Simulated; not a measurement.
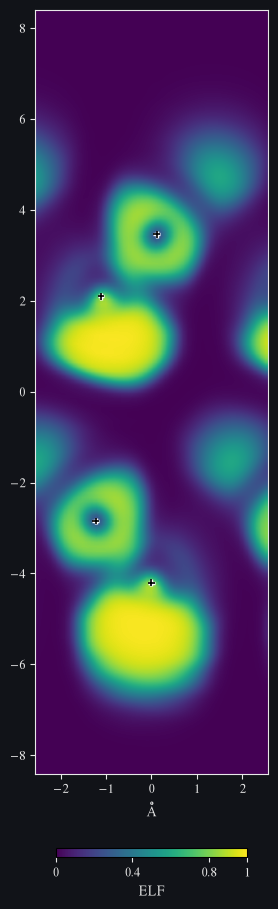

The ELF on a plane through atoms (crosses mark nuclei in the plane).

Computed with an electronic-structure code, DFT PBE+D3(BJ), scalar-relativistic, plane waves, PAW.

Candidates:
A. SiO (slab), a = 4.43 Å, b = 2.67 Å, c = 21.71 Å, α = 90.00°, β = 90.00°, γ = 90.00°. A point of a scan over the structure, not its minimum; PAW files of the earlier set (soft_1).
B. C (slab), a = 2.47 Å, b = 2.47 Å, c = 17.50 Å, α = 90.00°, β = 90.00°, γ = 120.00°. A point of a scan over the structure, not its minimum; PAW files of the earlier set (soft_1).
C. InSe (slab), a = 4.03 Å, b = 4.03 Å, c = 28.27 Å, α = 90.00°, β = 90.00°, γ = 120.00°. A point of a scan over the structure, not its minimum; PAW files of the earlier set (soft_1).

### Which system is this?

Candidate A: SiO on the (010) plane of the calculation cell, a cut from vacuum to vacuum, which holds Si and O. Si–O (1.83 Å): the ELF peaks at about 0.85 between the atoms, as expected for a polar covalent bond.

Timing: 3 timed runs behind this (PBE+D3(BJ) single point; inputs of 4 to 8 atoms) took 18 s to 2.6 min of wall time each, on one thread of Arm Neoverse N1 or Arm Neoverse V2. The hosts were shared, and the program was a development build.
